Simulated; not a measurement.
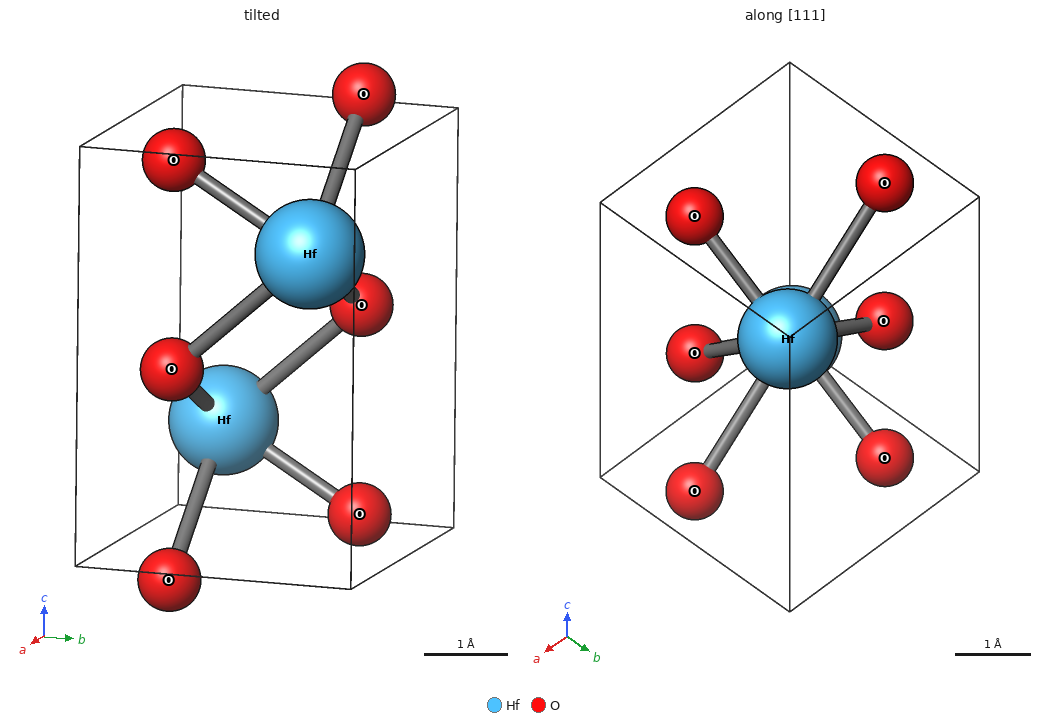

Crystal structure, ball-and-stick style, seen slightly off an axis and along [111]. The frame is the conventional unit cell; atoms at its boundary are shown with their periodic copies.

- The structure is one of HfO2.
- The lattice is primitive monoclinic and the space group P2_1/m (No. 11).
- Atoms per cell: 6 (2 Hf, 4 O).
- Each Hf has eight O in a distorted cubic arrangement at about 2.1 to 2.5 Å. Each O has four Hf in a distorted tetrahedral arrangement at about 2.1 to 2.5 Å. Some metal-metal contacts may not be counted.
- The bonds build a three-dimensional framework.

The structure comes from a structure listed in the Materials Project. Later steps of the study changed the cell or its atoms. The program was used for an electronic-structure calculation on it.

Run time: the run behind this (6 atoms in its input, 2 SCF iterations) needed 23 s of wall time on one thread of AMD EPYC 9R45 (Zen 5), with a peak memory of 0.67 GiB. The host was shared with other jobs. The program was a development build.
